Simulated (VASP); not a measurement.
System: CsCl-type LiPb, space group Pm-3m, 2 atoms in the cell. The cell is scaled at fixed shape and fractional positions; at the middle volume, cubic a = 3.576 Å. Level of theory: PBE, VASP PAW PBE potentials, release 64 (Li_sv, Pb_d), no spin polarisation, no spin-orbit coupling, 12×12×12 k mesh, 520 eV cutoff, Gaussian smearing of 0.1 eV; code VASP.

It is a metal. At 22.87 Å³/atom some levels near the Fermi level are R triple above at +2.47 eV, M single above at +2.19 eV and R triple below at −0.57 eV (named by k point, degeneracy and side).

### How does each level move against the Fermi level from 20.81 Å³/atom to 25.15 Å³/atom?

R triple above stays near +2.47 eV, M single above goes from +2.29 to +2.09 eV and R triple below goes from −0.70 to −0.46 eV.

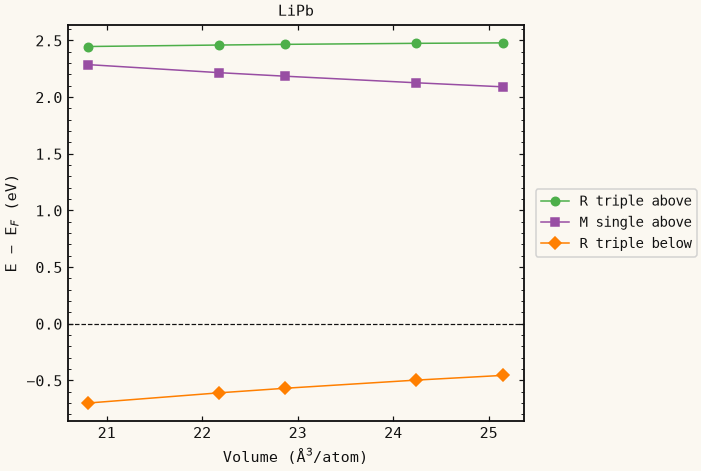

Levels at named k points against volume, from the Fermi level of each run. Each is named by its point, its degeneracy (spin aside) and its side of the Fermi level at the middle volume, where it is the nearest level on that side.

| volume | R triple above (eV) | M single above (eV) | R triple below (eV) |
| --- | --- | --- | --- |
| 20.81 Å³/atom | 2.45 | 2.29 | −0.70 |
| 22.18 Å³/atom | 2.46 | 2.22 | −0.61 |
| 22.87 Å³/atom | 2.47 | 2.19 | −0.57 |
| 24.24 Å³/atom | 2.48 | 2.13 | −0.50 |
| 25.15 Å³/atom | 2.48 | 2.09 | −0.46 |

Spin-orbit coupling is left out, which matters for Pb. The cell was derived from a database entry in an earlier step, so it needn't be the measured one. The Fermi level is that of this mesh and smearing.

Cost: 5 timed runs behind this (PBE single point; inputs of 2 atoms) needed 17 to 37 s of wall time each (median 20 s), on one MPI rank of Intel Xeon 6975P-C (Granite Rapids) or Intel Xeon Platinum 8488C (Sapphire Rapids). Launch command: `mpirun -np 1 vasp_std > vasp.out`. The hosts were shared, so the times are rough.
